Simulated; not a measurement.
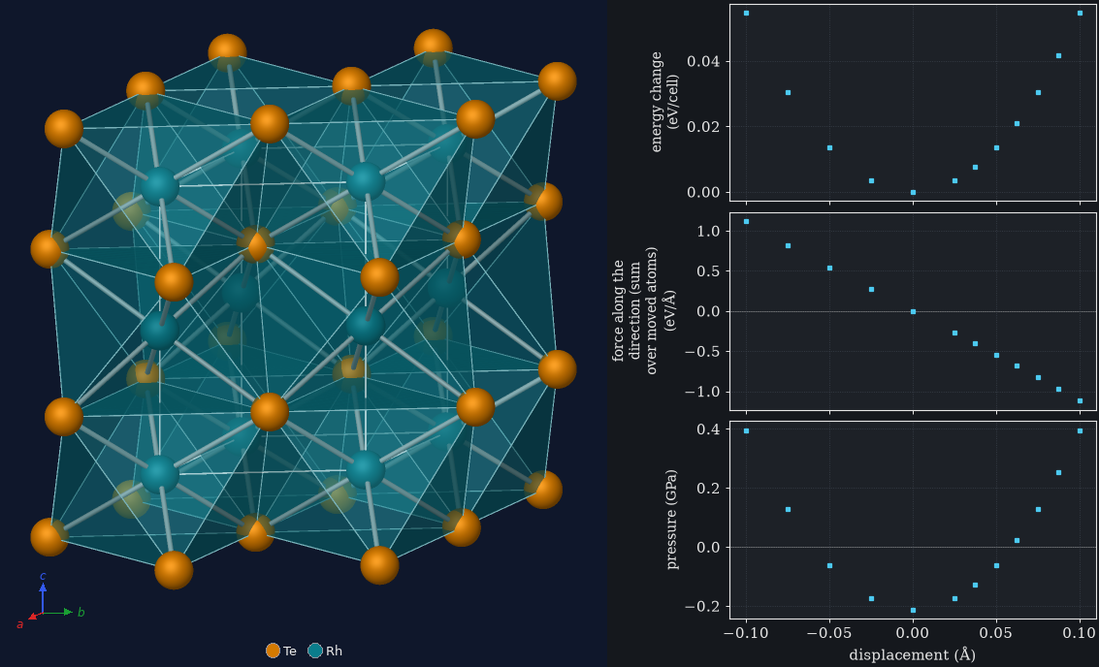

The picture above shows the energy change, force along the direction (sum over moved atoms) and pressure against displacement for TeRh, space group P6_3/mmc (No. 194). The cell is drawn beside the plot.

Structure:
```xyz
4
Lattice="3.9900 0.0000 0.0000 -1.9950 3.4554 0.0000 0.0000 0.0000 5.6600" Properties=species:S:1:pos:R:3 pbc="T T T"
Te    0.0000    2.3036    1.4150
Te    1.9950    1.1518    4.2450
Rh    0.0000    0.0000    0.0000
Rh    0.0000    0.0000    2.8300
```

How it was computed, with an electronic-structure code: all atoms of one element of a crystal moved along a line, all else fixed, by plane-wave density functional theory with PAW datasets, free energies less that of the undisturbed cell, pressure positive in compression; scalar-relativistic. Level: PBEsol, no spin polarisation.

wave cutoff 420 eV; k mesh 12×12×8; occupations Gaussian; smearing width 0.15 eV; k shift (0, 0, 0) (mesh steps); start as given; moved element Rh; direction (0.7071, −0.7071, 0) (Cartesian unit vector).

The points at displacement −0.075, −0.025, 0.05 and 0.1 follow from computed ones by symmetry.

**Is the given structure stable along this path?**

Yes: the energy rises on both sides of the starting structure, which is therefore a minimum along this path.

**Read off the course of the force along the direction (sum over moved atoms).**

It falls from 1.12 eV/Å at displacement −0.1000 Å to −1.12 eV/Å at 0.1000 Å, and changes sign near 0.000 Å.

Note: reference crystal is not relaxed.

The computed values:

| displacement (Å) | energy change (eV/cell) | force along the direction (sum over moved atoms) (eV/Å) | pressure (GPa) |
| --- | --- | --- | --- |
| −0.1000 | 0.0548 | 1.12 | 0.396 |
| −0.0750 | 0.0305 | 0.82 | 0.129 |
| −0.0500 | 0.0135 | 0.54 | −0.061 |
| −0.0250 | 0.0034 | 0.27 | −0.174 |
| 0.0000 | 0.0000 | 0.00 | −0.212 |
| 0.0250 | 0.0034 | −0.27 | −0.174 |
| 0.0375 | 0.0076 | −0.41 | −0.127 |
| 0.0500 | 0.0135 | −0.54 | −0.061 |
| 0.0625 | 0.0211 | −0.68 | 0.024 |
| 0.0750 | 0.0305 | −0.82 | 0.129 |
| 0.0875 | 0.0417 | −0.97 | 0.253 |
| 0.1000 | 0.0548 | −1.12 | 0.396 |

Cost: 8 of the runs behind this (PBEsol single point; inputs of 4 atoms) took 22 s to 1.9 min of wall time each (median 83 s), on one thread of Arm Neoverse V1 or Arm Neoverse V2. Launch command: `dft run input.yaml --threads 1 --pin off --max-ram 2560MiB --backend cpu --events-out ev --progress --plain --runs-dir out`. The hosts were shared, so the times are rough. The program was a development build.
